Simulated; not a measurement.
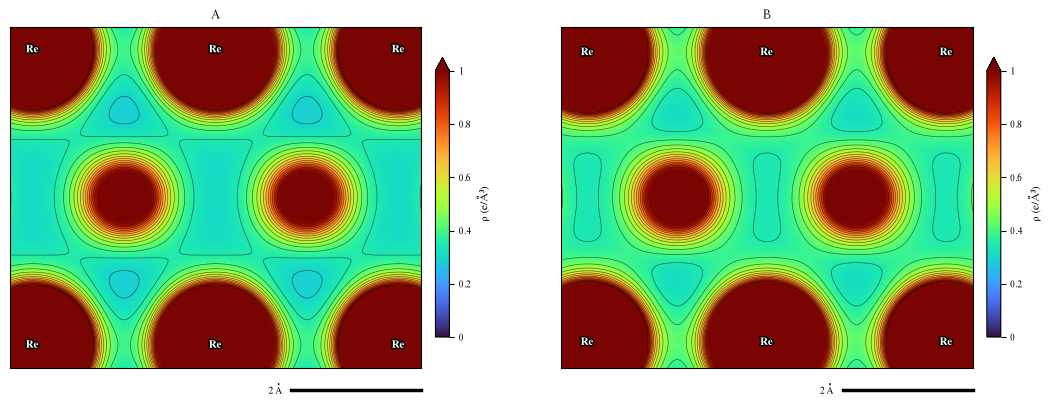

Re. The valence electron density of two cells that differ in size, on the (100) plane of each (indices in the axes of the calculation cell), at one length scale and on one colour scale; one has 14.7 and the other 15.6 Å³ an atom.

Method: Kohn-Sham DFT of a periodic cell, PBEsol, built-in PAW.

Core electrons are frozen (PAW), and the valence fields are smoothed inside the atomic spheres.

### Which is the denser cell? Describe the effect of the change.

Panel B is the smaller cell, by 6 % in volume. From the larger cell to the smaller, one Re–Re contact goes from 2.81 to 2.76 Å, and the density at its midpoint from 0.39 to 0.42 e/Å³; the pressure goes from −23 to −4.2 GPa.

Run times: of two timed runs behind this (PBEsol single point; inputs of 2 atoms), the shorter took 2.4 s of wall time and the longer 2.7 s, on one thread of Intel Xeon at 2.3 GHz. The hosts were shared with other jobs. The program was a development build.
